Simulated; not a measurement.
## W3N4 (Pm-3m): the states at the Fermi level

```cif
data_structure
_symmetry_space_group_name_H-M 'P 1'
_symmetry_Int_Tables_number 1
_cell_length_a 4.1220
_cell_length_b 4.1220
_cell_length_c 4.1220
_cell_angle_alpha 90.000
_cell_angle_beta 90.000
_cell_angle_gamma 90.000
_cell_volume 70.04
loop_
_atom_site_label
_atom_site_type_symbol
_atom_site_fract_x
_atom_site_fract_y
_atom_site_fract_z
_atom_site_occupancy
W1 W 0.50000 0.50000 0.00000 1
W2 W 0.00000 0.50000 0.50000 1
W3 W 0.50000 0.00000 0.50000 1
N1 N 0.50000 0.50000 0.50000 1
N2 N 0.50000 0.00000 0.00000 1
N3 N 0.00000 0.50000 0.00000 1
N4 N 0.00000 0.00000 0.50000 1
```

Computed with an electronic-structure code, DFT PBE, scalar-relativistic, plane waves, PAW; levels and slopes on a dense k mesh at the converged density. No spin polarisation. Mesh 26×26×26, interpolated with the band slopes. Cell and positions as given, without relaxation (residual pressure 27 GPa). Sheets, masses and frequencies are those of this strained cell.

### 1. The sheets

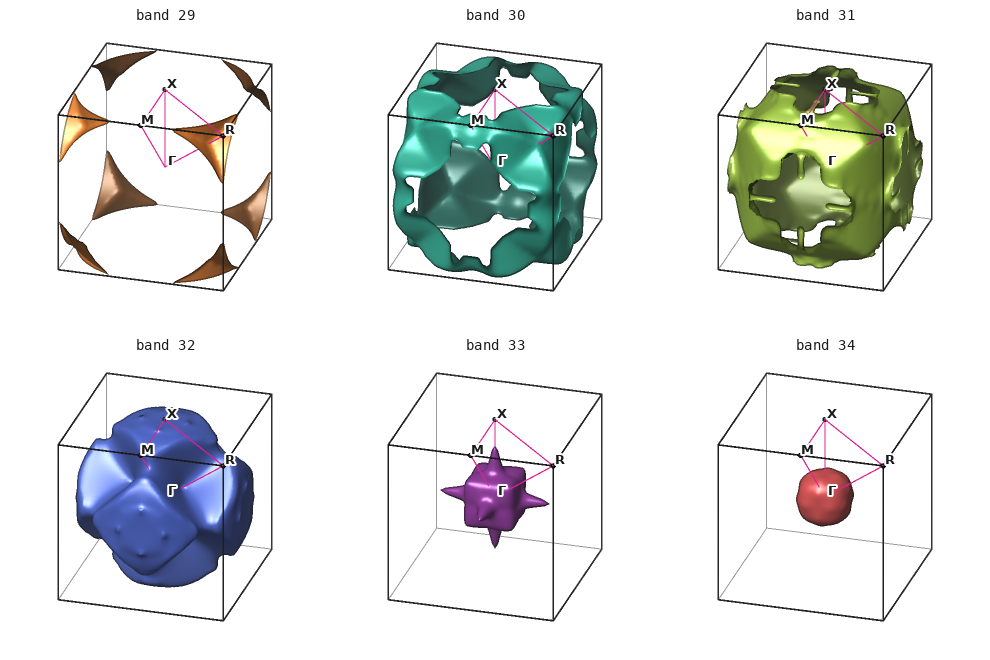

The figure shows the computed Fermi surface of this crystal. Each panel holds one band. The brighter face of a sheet looks towards empty states. Only the first six of 8 bands are drawn.

What does each sheet look like, and where are the electron and hole pockets?

Answer. Eight bands cross the Fermi level; this is a three-dimensional metal.

Band 29: one hole pocket centred at R (3.9 % of the zone).
Band 30: an open hole network that joins neighbouring zones in all directions (13 % of the zone).
Band 31: a sheet that is open in all directions, neither an electron nor a hole pocket (the band is filled at Γ and empty at R, M and X).
Band 32: one electron pocket centred at Γ (42 % of the zone).
Band 33: one electron pocket centred at Γ (3.3 % of the zone).
Band 34: one electron pocket centred at Γ (2.0 % of the zone).
A pocket cut by a face of the zone is counted once with the part on the opposite face.
The shape of the surface of band 32 changes its kind within 0.05 eV of this level, so small parts may appear, vanish, join or separate.

How large are the density of states and the plasma frequency?

Answer. The density of states at the Fermi level is 3.5 states/eV per primitive cell. The intraband plasma frequency is 7.8 eV in all directions.

### 2. Speeds

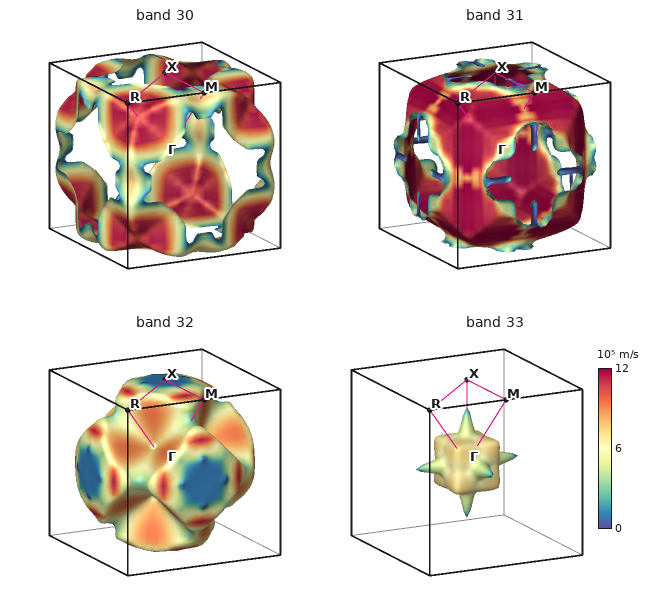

Fermi surface of this crystal (the four sheets of greatest area among eight bands), coloured by the Fermi speed.

How fast are the electrons on each sheet?

Answer. Band 30: 1.0 to 11 × 10⁵ m/s over most of the sheet, 5.9 × 10⁵ m/s on average over states. Band 31: 0.41 to 12 × 10⁵ m/s over most of the sheet, 5.1 × 10⁵ m/s on average over states. Band 32: 3.8 to 10 × 10⁵ m/s over most of the sheet, 6.6 × 10⁵ m/s on average over states. Band 33: 2.7 to 7.3 × 10⁵ m/s over most of the sheet, 5.4 × 10⁵ m/s on average over states.

### 3. Weight on the atoms

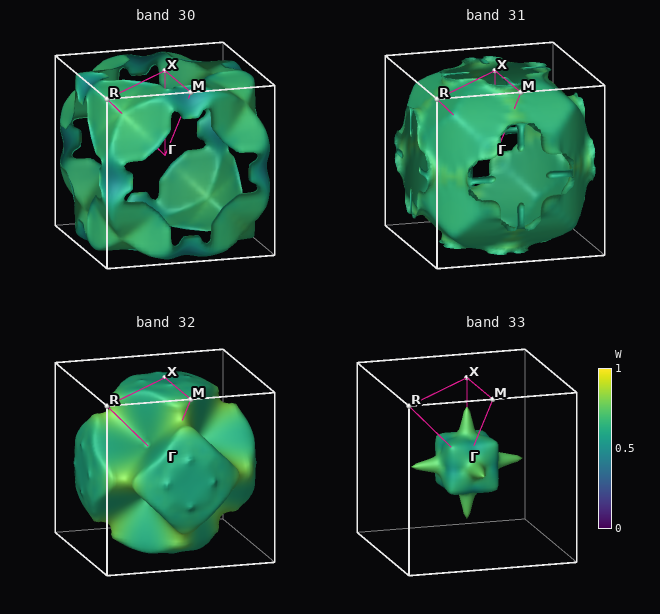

Fermi surface of this crystal (the four sheets of greatest area among eight bands), coloured by the weight of the states on W (Voronoi cells).

On which elements do the states at the Fermi level lie?

Answer. Band 30: W (64 %) and N (36 %). Band 31: W (66 %) and N (34 %). Band 32: W (69 %) and N (31 %). Band 33: W (69 %) and N (31 %).

### 4. Cuts and bands

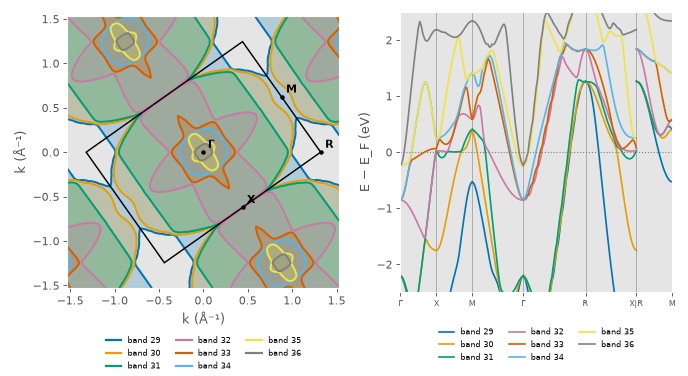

This crystal: cut through the Fermi surface in the plane through Γ, R and M, filled states shaded, and the bands that cross the Fermi level.

Give each band's level at the labelled points, in eV from the Fermi level.

Answer.
```tsv
band	Γ	R	M	X
band 29	−2.20	+1.26	−0.53	below
band 30	−2.20	+1.26	+0.40	−1.75
band 31	−2.20	+1.26	+0.41	+0.02
band 32	−0.85	+1.84	+0.59	+0.02
band 33	−0.85	+1.84	+0.59	+0.07
band 34	−0.85	+1.84	+1.41	+0.25
band 35	−0.24	above	+1.41	+0.25
band 36	−0.24	above	+2.34	+2.19
```

Negative values are filled states; "above" and "below" lie outside the plotted window.

Spin-orbit coupling is left out; with W it can split, shift or remove sheets. Necks and pockets thinner than about two mesh steps aren't resolved, so separate pockets may in truth be joined.

Cost: 19 s on 2 threads of Intel(R) Xeon(R) 6975P-C (Granite Rapids) (shared host), peak memory 0.9 GiB.
